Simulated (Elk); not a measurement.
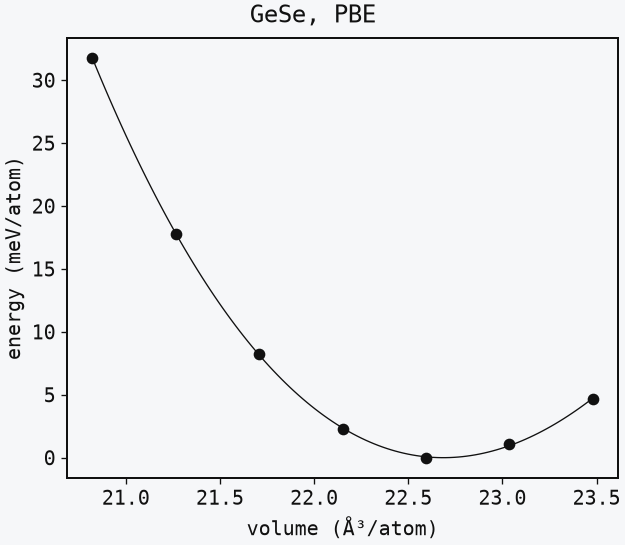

The plot gives the computed energy against volume for GeSe, space group Fm-3m (No. 225).

Starting cell:
```cif
data_structure
_symmetry_space_group_name_H-M 'P 1'
_symmetry_Int_Tables_number 1
_cell_length_a 3.9718
_cell_length_b 3.9718
_cell_length_c 3.9718
_cell_angle_alpha 60.000
_cell_angle_beta 60.000
_cell_angle_gamma 60.000
_cell_volume 44.30
loop_
_atom_site_label
_atom_site_type_symbol
_atom_site_fract_x
_atom_site_fract_y
_atom_site_fract_z
_atom_site_occupancy
Se1 Se 0.50000 0.50000 0.50000 1
Ge1 Ge 0.00000 0.00000 0.00000 1
```

Computed with Elk 11.2.3 (patched build): all-electron LAPW DFT, no spin polarisation; energies at scaled volumes of the given cell, shape and fractions fixed, counted from the fit's minimum, third-order Birch-Murnaghan fit. Level: PBE.

k mesh 8×8×8; occupations Fermi–Dirac; smearing width 0.05 eV; potentials APW+lo with extra local orbitals; program settings rgkmax 8.

What equilibrium volume and bulk modulus follow from the curve?

A third-order Birch–Murnaghan fit gives V0 = 22.69 Å³/atom, B0 = 57.7 GPa and B′ = 4.0.

Limits of the calculation: basis light for moduli.

Time and hardware: the PBE single point behind this (2 atoms in its input) took 94 s of wall time on 4 threads of Intel Xeon Platinum 8375C (Ice Lake). Command: `OMP_NUM_THREADS=4 elk`. The host was shared with other jobs.
